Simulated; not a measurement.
## B13C2: geometry relaxation (part 2 of 2)

Continued. System: B13C2 (R-3m, 15 atoms in the cell). Method: DFT PBEsol, scalar-relativistic, plane waves, PAW, no spin polarisation; cutoff 420 eV, 9×9×9 k-mesh, Gaussian smearing of 0.1 eV. The structure derives from a Materials Project entry.

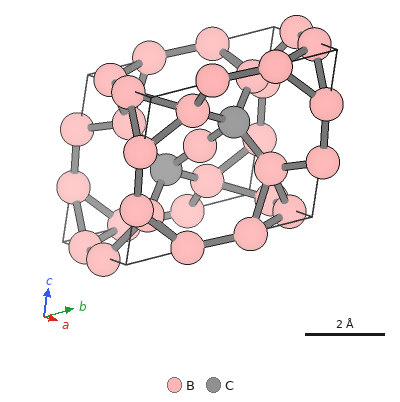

**Figure 1.** The geometry at step 3 of the log (ball-and-stick view of the cell of the calculation, seen slightly off an axis).

**Output, continued**
```
  k-point 1: bands = ["-6.8368", "-3.7472", "-3.1529", "-1.1355", "-1.0734", "-0.4702", "1.2057", "1.2506", "2.1452", "2.3985", "2.5567", "2.8897", "3.8179", "3.8614", "4.1904", "5.9296", "6.3952", "7.3420", "7.6472", "8.2328", "8.3827", "8.5986", "9.4138", "9.5676", "14.7034", "14.9988", "15.2551", "15.6267", "16.4851", "17.3502", "17.4738", "17.5644", "18.0037", "18.8977", "19.3836", "19.4061", "19.9185", "19.9591", "20.7678"]
  k-point 2: bands = ["-6.6488", "-4.1780", "-3.2431", "-1.1830", "-0.9355", "-0.6751", "1.3649", "1.5836", "1.6424", "2.2773", "2.6409", "3.3487", "4.4573", "4.5124", "4.5813", "5.6173", "6.1801", "7.0156", "7.5897", "7.8664", "8.2479", "8.5437", "9.0166", "9.5836", "13.8921", "14.6255", "14.9521", "16.2125", "16.8453", "17.2321", "17.2776", "17.5310", "17.9880", "18.9287", "19.1036", "19.3143", "19.7716", "19.9199", "20.5424"]
  k-point 84: bands = ["-5.9634", "-4.4957", "-3.4504", "-2.1541", "-1.4255", "-1.2537", "0.3253", "0.5444", "2.3910", "3.3042", "3.6528", "4.8200", "5.4904", "5.5703", "6.1495", "6.3884", "6.5319", "6.7414", "7.4173", "7.4218", "8.2478", "8.4962", "8.5958", "9.2243", "13.1004", "13.1488", "14.2165", "14.5358", "15.0698", "15.1061", "16.7562", "17.3740", "18.0765", "18.4286", "18.8274", "18.9358", "19.0416", "19.8020", "20.0570"]
--- Relaxed structure (4 steps of the walk, 4 accepted, 1 SCFs on fresh bases) ---
  F+E_penalty+E_count = -2477.70438698 eV   max|allowed force component| = 4.378e-3 eV/Å   (the final SCF, on the basis selected at the relaxed cell)
  cell:  # Å, volume = 97.2563 Å³
    - [2.71292034374339, 1.5663052907502584, 3.8146339305922776]
    - [-2.71292034374339, 1.5663052907502584, 3.8146339305922776]
    - [2.2683034140958577e-34, -3.1326105815005167, 3.8146339305922776]
  atoms:
    - { symbol: B, position: [0.5, 0.5, 0.5] }
    - { symbol: B, position: [0.8032301493328433, 0.31775738685314536, 0.8032301493328433] }
    - { symbol: B, position: [0.8032301493328433, 0.8032301493328433, 0.31775738685314525] }
    - { symbol: B, position: [0.31775738685314536, 0.8032301493328433, 0.8032301493328433] }
    - { symbol: B, position: [0.6822426131468546, 0.19676985066715663, 0.19676985066715658] }
    - { symbol: B, position: [0.19676985066715663, 0.6822426131468546, 0.19676985066715658] }
    - { symbol: B, position: [0.19676985066715658, 0.19676985066715658, 0.6822426131468546] }
    - { symbol: B, position: [0.010160740230371543, 0.3253823072586532, 0.010160740230371473] }
    - { symbol: B, position: [0.010160740230371515, 0.010160740230371515, 0.32538230725865325] }
    - { symbol: B, position: [0.3253823072586532, 0.010160740230371543, 0.010160740230371473] }
    - { symbol: B, position: [0.6746176927413465, 0.9898392597696282, 0.9898392597696282] }
    - { symbol: B, position: [0.9898392597696282, 0.6746176927413465, 0.9898392597696282] }
    - { symbol: B, position: [0.9898392597696282, 0.9898392597696282, 0.6746176927413465] }
    - { symbol: C, position: [0.62347066397887, 0.62347066397887, 0.62347066397887] }
    - { symbol: C, position: [0.37652933602113003, 0.37652933602113003, 0.37652933602113003] }
```

**Trajectory as extended XYZ (Å, eV, eV/Å), 5 frames, from step=1 to step=5**
```
15
Lattice="2.7091 1.5641 3.8254 -2.7091 1.5641 3.8254 0.0000 -3.1282 3.8254" Properties=species:S:1:pos:R:3:forces:R:3 step=1 energy=-2477.69764 pressure_GPa=36.77
B     0.0000    0.0000    5.7381    0.0000   0.0000   0.0000
B     1.3147   -0.7591    7.3624   -0.0405   0.0234  -0.0496
B     0.0000    1.5181    7.3624    0.0000  -0.0467  -0.0496
B    -1.3147   -0.7591    7.3624    0.0405   0.0234  -0.0496
B     1.3147    0.7591    4.1138   -0.0405  -0.0234   0.0496
B    -1.3147    0.7591    4.1138    0.0405  -0.0234   0.0496
B     0.0000   -1.5181    4.1138    0.0000   0.0467   0.0496
B    -0.8550    0.4936    1.3169   -0.0453   0.0262   0.1209
B     0.0000   -0.9873    1.3169    0.0000  -0.0523   0.1209
B     0.8550    0.4936    1.3169    0.0453   0.0262   0.1209
B    -0.8550   -0.4936   10.1593   -0.0453  -0.0262  -0.1209
B     0.8550   -0.4936   10.1593    0.0453  -0.0262  -0.1209
B     0.0000    0.9873   10.1593    0.0000   0.0523  -0.1209
C     0.0000    0.0000    7.1431    0.0000   0.0000   0.3932
C     0.0000    0.0000    4.3330    0.0000   0.0000  -0.3932
15
Lattice="2.7117 1.5656 3.8180 -2.7117 1.5656 3.8180 0.0000 -3.1312 3.8180" Properties=species:S:1:pos:R:3:forces:R:3 step=2 energy=-2477.70278 pressure_GPa=36.41
B     0.0000    0.0000    5.7271    0.0000   0.0000   0.0000
B     1.3162   -0.7599    7.3480   -0.0199   0.0115  -0.0391
B     0.0000    1.5198    7.3480    0.0000  -0.0230  -0.0391
B    -1.3162   -0.7599    7.3480    0.0199   0.0115  -0.0391
B     1.3162    0.7599    4.1062   -0.0199  -0.0115   0.0391
B    -1.3162    0.7599    4.1062    0.0199  -0.0115   0.0391
B     0.0000   -1.5198    4.1062    0.0000   0.0230   0.0391
B    -0.8552    0.4937    1.3170   -0.0175   0.0101   0.0732
B     0.0000   -0.9875    1.3170    0.0000  -0.0202   0.0732
B     0.8552    0.4937    1.3170    0.0175   0.0101   0.0732
B    -0.8552   -0.4937   10.1371   -0.0175  -0.0101  -0.0732
B     0.8552   -0.4937   10.1371    0.0175  -0.0101  -0.0732
B     0.0000    0.9875   10.1371    0.0000   0.0202  -0.0732
C     0.0000    0.0000    7.1363    0.0000   0.0000   0.1820
C     0.0000    0.0000    4.3179    0.0000   0.0000  -0.1820
15
Lattice="2.7126 1.5661 3.8155 -2.7126 1.5661 3.8155 0.0000 -3.1323 3.8155" Properties=species:S:1:pos:R:3:forces:R:3 step=3 energy=-2477.70427 pressure_GPa=36.11
B     0.0000    0.0000    5.7232    0.0000   0.0000   0.0000
B     1.3168   -0.7603    7.3421    0.0038  -0.0022  -0.0071
B     0.0000    1.5205    7.3421    0.0000   0.0044  -0.0071
B    -1.3168   -0.7603    7.3421   -0.0038  -0.0022  -0.0071
B     1.3168    0.7603    4.1043    0.0038   0.0022   0.0071
B    -1.3168    0.7603    4.1043   -0.0038   0.0022   0.0071
B     0.0000   -1.5205    4.1043    0.0000  -0.0044   0.0071
B    -0.8551    0.4937    1.3189   -0.0039   0.0023  -0.0025
B     0.0000   -0.9873    1.3189    0.0000  -0.0045  -0.0025
B     0.8551    0.4937    1.3189    0.0039   0.0023  -0.0025
B    -0.8551   -0.4937   10.1275   -0.0039  -0.0023   0.0025
B     0.8551   -0.4937   10.1275    0.0039  -0.0023   0.0025
B     0.0000    0.9873   10.1275    0.0000   0.0045   0.0025
C     0.0000    0.0000    7.1365    0.0000   0.0000  -0.0082
C     0.0000    0.0000    4.3099    0.0000   0.0000   0.0082
15
Lattice="2.7129 1.5663 3.8146 -2.7129 1.5663 3.8146 0.0000 -3.1326 3.8146" Properties=species:S:1:pos:R:3:forces:R:3 step=4 energy=-2477.70428 pressure_GPa=36.10
B     0.0000    0.0000    5.7220    0.0000   0.0000   0.0000
B     1.3170   -0.7604    7.3402    0.0000   0.0000  -0.0031
B     0.0000    1.5208    7.3402    0.0000   0.0000  -0.0031
B    -1.3170   -0.7604    7.3402    0.0000   0.0000  -0.0031
B     1.3170    0.7604    4.1037    0.0000   0.0000   0.0031
B    -1.3170    0.7604    4.1037    0.0000   0.0000   0.0031
B     0.0000   -1.5208    4.1037    0.0000   0.0000   0.0031
B    -0.8552    0.4937    1.3187    0.0015  -0.0008  -0.0025
B     0.0000   -0.9875    1.3187    0.0000   0.0017  -0.0025
B     0.8552    0.4937    1.3187   -0.0015  -0.0008  -0.0025
B    -0.8552   -0.4937   10.1252    0.0015   0.0008   0.0025
B     0.8552   -0.4937   10.1252   -0.0015   0.0008   0.0025
B     0.0000    0.9875   10.1252    0.0000  -0.0017   0.0025
C     0.0000    0.0000    7.1349    0.0000   0.0000   0.0045
C     0.0000    0.0000    4.3090    0.0000   0.0000  -0.0045
15
Lattice="2.7129 1.5663 3.8146 -2.7129 1.5663 3.8146 0.0000 -3.1326 3.8146" Properties=species:S:1:pos:R:3:forces:R:3 step=5 energy=-2477.70439 pressure_GPa=36.10
B     0.0000    0.0000    5.7220    0.0000   0.0000   0.0000
B     1.3170   -0.7604    7.3402    0.0001   0.0000  -0.0032
B     0.0000    1.5208    7.3402    0.0000   0.0001  -0.0032
B    -1.3170   -0.7604    7.3402   -0.0001   0.0000  -0.0032
B     1.3170    0.7604    4.1037    0.0001   0.0000   0.0032
B    -1.3170    0.7604    4.1037   -0.0001   0.0000   0.0032
B     0.0000   -1.5208    4.1037    0.0000  -0.0001   0.0032
B    -0.8552    0.4937    1.3187    0.0015  -0.0009  -0.0025
B     0.0000   -0.9875    1.3187    0.0000   0.0018  -0.0025
B     0.8552    0.4937    1.3187   -0.0015  -0.0009  -0.0025
B    -0.8552   -0.4937   10.1252    0.0015   0.0009   0.0025
B     0.8552   -0.4937   10.1252   -0.0015   0.0009   0.0025
B     0.0000    0.9875   10.1252    0.0000  -0.0018   0.0025
C     0.0000    0.0000    7.1349    0.0000   0.0000   0.0044
C     0.0000    0.0000    4.3090    0.0000   0.0000  -0.0044
```

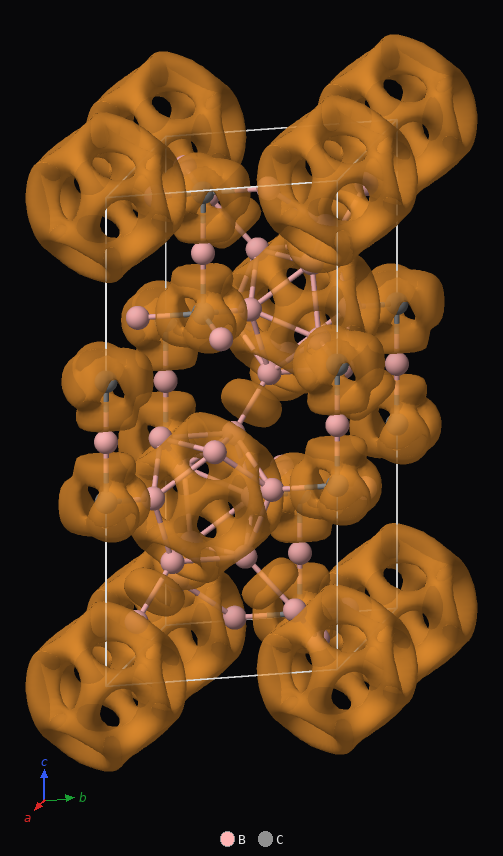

**Figure 2.** Isosurface of the ELF at 0.7 (orange), seen slightly off an axis. Only the valence region is drawn (cores and ρ < 0.01 e/Å³ removed). Sticks mark near contacts. The outline is the cell set on symmetry axes. Values along some short contacts: B–B (1.65 Å): the ELF peaks at about 0.95 between the atoms (a covalent bond). The fields are those of the smooth PAW valence density.

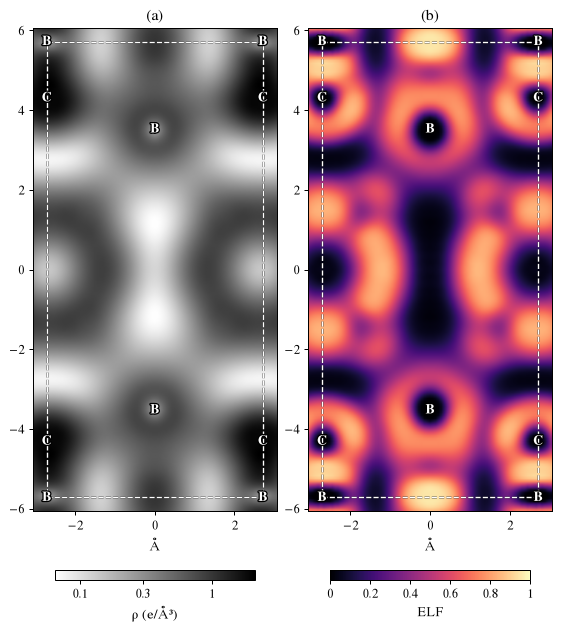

**Figure 3.** (a) valence charge density (pseudo); (b) electron localisation function on the (100) plane of the conventional cell. Atoms in the plane: B and C. B–C (1.41 Å): ρ is about 1.8 e/Å³ halfway; the ELF peaks at about 0.90 between the atoms, as expected for localised, shared-pair bonding. Away from the nuclei the density in this plane falls to 0.06 e/Å³ at its lowest.

This output came from the following input.

**The input**
```yaml
crystal:
  lattice:
    - [2.7091067088, 1.5641034876, 3.8253812818]
    - [-2.7091067088, 1.5641034876, 3.8253812818]
    - [0.0, -3.1282069752, 3.8253812818]
  atoms:
    - { symbol: B, position: [0.5, 0.5, 0.5] }
    - { symbol: B, position: [0.8033050166, 0.3179982587, 0.8033050166] }
    - { symbol: B, position: [0.8033050166, 0.8033050166, 0.3179982587] }
    - { symbol: B, position: [0.3179982587, 0.8033050166, 0.8033050166] }
    - { symbol: B, position: [0.6820017413, 0.1966949834, 0.1966949834] }
    - { symbol: B, position: [0.1966949834, 0.6820017413, 0.1966949834] }
    - { symbol: B, position: [0.1966949834, 0.1966949834, 0.6820017413] }
    - { symbol: B, position: [0.0095466558, 0.3251565644, 0.0095466558] }
    - { symbol: B, position: [0.0095466558, 0.0095466558, 0.3251565644] }
    - { symbol: B, position: [0.3251565644, 0.0095466558, 0.0095466558] }
    - { symbol: B, position: [0.6748434356, 0.9904533442, 0.9904533442] }
    - { symbol: B, position: [0.9904533442, 0.6748434356, 0.9904533442] }
    - { symbol: B, position: [0.9904533442, 0.9904533442, 0.6748434356] }
    - { symbol: C, position: [0.6224326039, 0.6224326039, 0.6224326039] }
    - { symbol: C, position: [0.3775673961, 0.3775673961, 0.3775673961] }
basis:
  ecutwfc: 420
kpoints:
  mp_grid: { grid: [9, 9, 9] }
hamiltonian:
  xc: pbesol
scf:
  occupations: { method: gaussian, width: 0.1 }
output:
  forces: true
  stress: true
  eigenvalues: true
  write_density: true
  write_potential: true
  elf: true
  volumetric_format: npy
relax:
  adjacent_minimum: "off"
  f_tol: 0.01
  max_steps: 30
  cell: { stress_tol: 0.1, fix: [volume] }
```

Launch command:
```bash
dft run input.yaml --threads 4 --pin off --max-ram 10240MiB --backend cpu --events-out ev --progress --plain --runs-dir out
```

**Results in brief**

| quantity | value |
| --- | --- |
| outcome | converged |
| space group (tolerance 0.01 Å) | R-3m (166) |
| electrons treated | 47 |
| free energy | −2477.7044 eV |
| Fermi energy | 9.250 eV |
| gap on the k-point mesh | none (metallic) |
| pressure | 36.10 GPa |
| final volume | 97.26 Å³ |
| largest force (length of the vector) at the end | 0.004 eV/Å |
| final cell | a = 4.936 Å, b = 4.936 Å, c = 4.936 Å, α = 66.68°, β = 66.68°, γ = 66.68° |
| hardware | 4 threads of Intel Xeon (Granite Rapids), 32 GiB of memory available, shared host |
| wall time | 15 s (CPU time 55 s) |
| peak memory | 0.66 GiB |

The cell is under a pressure of 36 GPa at this level, so it is not at its volume of zero pressure.
